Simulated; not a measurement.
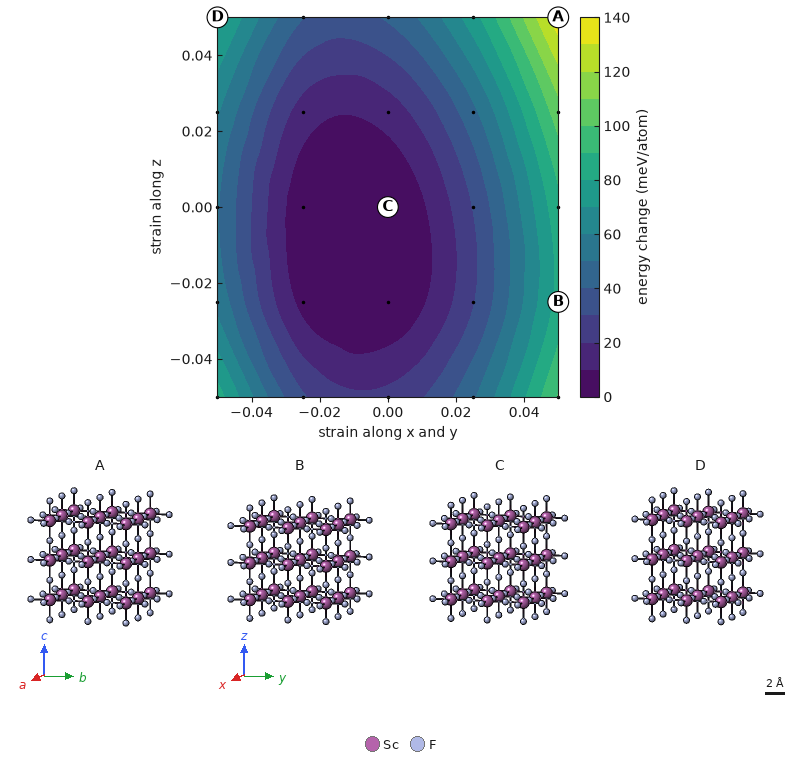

Crystalline ScF3 (Pm-3m): the cell is strained equally along x and y and separately along z, with the atoms kept at their fractional coordinates. x, y and z are the Cartesian axes of the input. The map is interpolated between the computed points (dots). The lettered frames are marked on it. A ball-and-stick model of the cell of the calculation, repeated 2 × 2 × 2 with one cell outlined, seen slightly off an axis.

All numbers below come from an electronic-structure code, DFT LDA, scalar-relativistic, plane waves, PAW. (plane-wave cutoff 420 eV; k-point mesh 6 × 6 × 6; occupations gaussian; smearing width 0.05 eV; no spin polarisation). Energies (free energies at the smearing named) are counted from the cell as listed in its source, which wasn't relaxed.

**What does the map show?**

In pairs of (strain along x and y; strain along z): the lowest computed point lies at (0.000, 0.000) (0.0 meV/atom), the highest at (0.050, 0.050) (136.0 meV/atom).  Over the ranges scanned the energy rises more along the first axis, the in-plane strain. The pressure runs from −12.7 GPa at (0.050, 0.050) to 17.4 GPa at (−0.050, −0.050). The frames lie at A (0.050, 0.050): 136.0 meV/atom, B (0.050, −0.025): 83.5 meV/atom, C (0.000, 0.000): 0.0 meV/atom, D (−0.050, 0.050): 83.2 meV/atom.

Run times: 25 of the runs behind this (LDA single point; inputs of 4 atoms) needed 1.2 to 3.6 s of wall time each (median 2.6 s), on one thread of Arm Neoverse V2. Launch command: `dft run input.yaml --threads 1 --pin off --max-ram 2560MiB --backend cpu --events-out ev --progress --plain --runs-dir out`. The hosts were shared, and the program was a development build.
